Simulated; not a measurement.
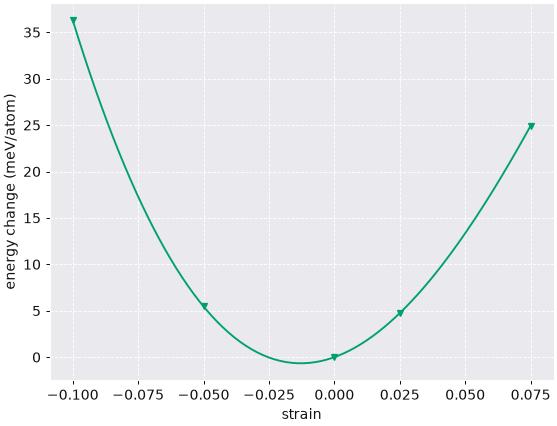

Plotted: energy change against strain.

Method: homogeneous strain of a crystal along one Voigt pattern with engineering shear, fractional coordinates fixed, by plane-wave density functional theory with PAW datasets, free energies less that of the undisturbed cell, pressure positive in compression; scalar-relativistic. Level: PBEsol, no spin polarisation.

Question: For which of these solids was it computed?
A. SnO, Pmn2_1 (No. 31), 20.1 Å³/atom, strain pattern [0, 1, 0, 0, 0, 0]
B. LiPb, R-3m (No. 166), 22.2 Å³/atom, strain pattern [1, 0, 0, 0, 0, 0]
C. Tl, Fm-3m (No. 225), 30.0 Å³/atom, strain pattern [0, 1, 0, 0, 0, 0]
D. Sn, Immm (No. 71), 28.7 Å³/atom, strain pattern [1, 1, 0, 0, 0, 0]

Answer: B, LiPb: energy change from 0.00 meV/atom to 36.31 meV/atom. The others give: SnO, energy change from −3.78 meV/atom to 9.96 meV/atom; Sn, energy change from −22 meV/atom to 240 meV/atom; Tl, energy change from −8.61 meV/atom to 90.72 meV/atom.

For LiPb, limits of the calculation: reference crystal is not relaxed.

For Sn, limits of the calculation: reference crystal is not relaxed.

For SnO, limits of the calculation: reference crystal is not relaxed.

For Tl, limits of the calculation: reference crystal is not relaxed.

Run times: 31 of the runs behind this (PBEsol single point) took 3.2 to 50 s of wall time each (median 7.5 s), on 1 to 2 threads of various Arm Neoverse and Intel Xeon processors (where recorded). Launch command of the longest: `dft run input.yaml --threads 1 --pin off --max-ram 2560MiB --backend cpu --events-out ev --progress --plain --runs-dir out`. Some hosts were shared, so the times are rough. The program was a development build.
